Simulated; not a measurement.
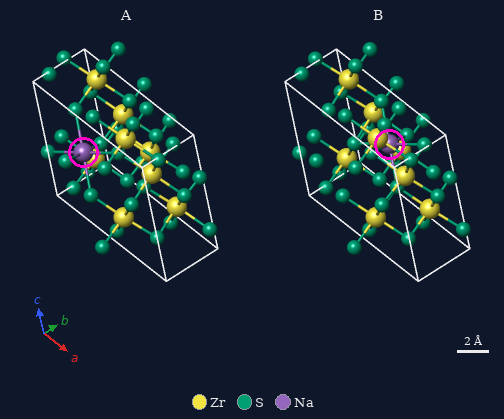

The two relaxed end points of a path for a defect cell of composition NaZr$_{8}$S$_{16}$ (cell charge +1) (25 atoms in the cell). Style: ball-and-stick. Shown: the reduced simulation cell (origin moved), slightly off an axis. The moving atom is ringed, with any periodic copies. Lengths and directions refer to the drawn axes. Bonds to atoms that aren't drawn are left out.

These are results of DFT PBE, scalar-relativistic, plane waves, PAW, not measurements.

Set-up: plane-wave cutoff 420 eV; k-point mesh 2 × 2 × 2; Gaussian smearing 0.02 eV; 3 movable images; climbing image.

Start:
```
Zr S Na
1.0
    -5.52781   -3.19148    6.75791
    -5.52781   -3.19148   -6.75791
     9.21302   -3.19148    0.00000
Zr S Na
8 16 1
Cartesian
  -7.3688 -6.3860 -0.0008
  -3.6851 -6.3830 -0.0003
  3.6882 -6.3812 0.2481
  -0.0017 -6.3800 -0.0003
  -1.8324 -3.2095 0.0000
  1.8425 -3.1915 0.0003
  -5.5311 -3.1934 6.5077
  5.5172 -3.1732 -0.0001
  0.0002 -2.1935 -1.5133
  -1.8508 -5.3153 5.3124
  0.0552 -8.4786 -1.5123
  1.7857 -5.2861 5.2445
  -5.5268 -5.2550 -1.3873
  -1.8431 -5.3281 -1.4454
  -3.7299 -2.1535 -1.3798
  1.8983 -5.3500 -1.3870
  -7.4257 -4.2875 1.5110
  -3.6288 -4.2883 1.5127
  3.6850 -4.1899 1.5127
  0.0079 -4.2595 1.4452
  7.4154 -4.2293 1.3790
  -3.7413 -4.2238 -5.3717
  -1.8437 -7.5110 1.3862
  0.0003 -4.2462 -5.3130
  3.6851 -6.3828 -3.3800
```

End:
```xyz
25
Lattice="-5.5278 -3.1915 6.7579 -5.5278 -3.1915 -6.7579 9.2130 -3.1915 0.0000" Properties=species:S:1:pos:R:3 pbc="T T T"
Zr   -7.3674   -6.3812    0.2481
Zr   -3.6750   -6.4010    0.0000
Zr    3.6746   -6.3647   -0.0001
Zr   -0.0001   -6.3829    0.0003
Zr   -1.8459   -3.1934   -0.2502
Zr    1.8442   -3.1945   -0.0008
Zr   -1.8443   -9.5715   -0.0003
Zr    5.5280   -3.1915   -0.0003
S     0.0552   -2.0957   -1.5123
S    -1.8416   -5.2550    5.3706
S    -9.1573   -5.3500   -1.3870
S     1.8421   -5.3281    5.3125
S    -5.5725   -5.3449   -1.3798
S    -1.8424   -5.3850   -1.5133
S     5.4709   -5.2861   -1.5134
S     1.8344   -5.3153   -1.4455
S     1.8424   -7.3814    1.5127
S    -3.6403   -4.2293    1.3790
S     3.6855   -4.2462    1.4449
S    -0.0561   -4.2238    1.3862
S    -1.8437   -1.1280    1.3862
S    -3.7405   -4.2875   -5.2469
S    -1.8347   -7.4510    1.4452
S     0.0564   -4.2883   -5.2452
Na   -1.8427   -3.1913    3.3779
```

Predict the minimum-energy path and its barrier.

Answer. The two ends have the same energy, and the highest point, image 2, lies 0.48 eV above the start. The Na atom travels furthest, 3.69 Å from end to end, along [3 3 2], on a straight line. At the highest image its nearest neighbour (S) is 2.50 Å away, against 2.87 Å at the start, and the surrounding atoms stand up to 0.25 Å off the mean of their end positions. The band converged in 8 iterations. The largest component of the band force went from 2 to 0.041 eV/Å. The climbing image converged on the top of the path. Its curvatures weren't checked.

Energies of the converged images:

| image | path (Å) | E (eV) |
| --- | --- | --- |
| 0 | 0.00 | 0.000 |
| 1 | 1.01 | 0.210 |
| 2 | 2.02 | 0.480 |
| 3 | 3.02 | 0.210 |
| 4 | 4.03 | 0.000 |

The geometry at the top of the path:

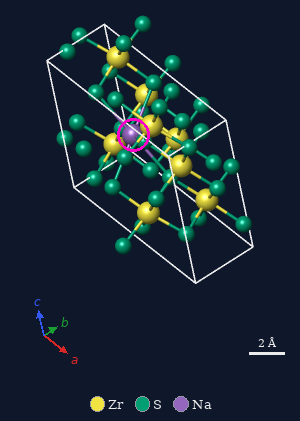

Limits of the set-up: the cell is charged, on a uniform background, and energies carry no finite-size correction.

A run of the PBE path search behind this (25 atoms in its input) took 20 min (wall time) on 4 threads of Intel Xeon Platinum 8259CL (Skylake/Cascade Lake), with a peak memory of 2.6 GiB. Launch command: `dft run input.yaml --threads 4 --pin off --max-ram 8192MiB --backend cpu --events-out ev --progress --plain --runs-dir out`. The host was shared, and the program was a development build.
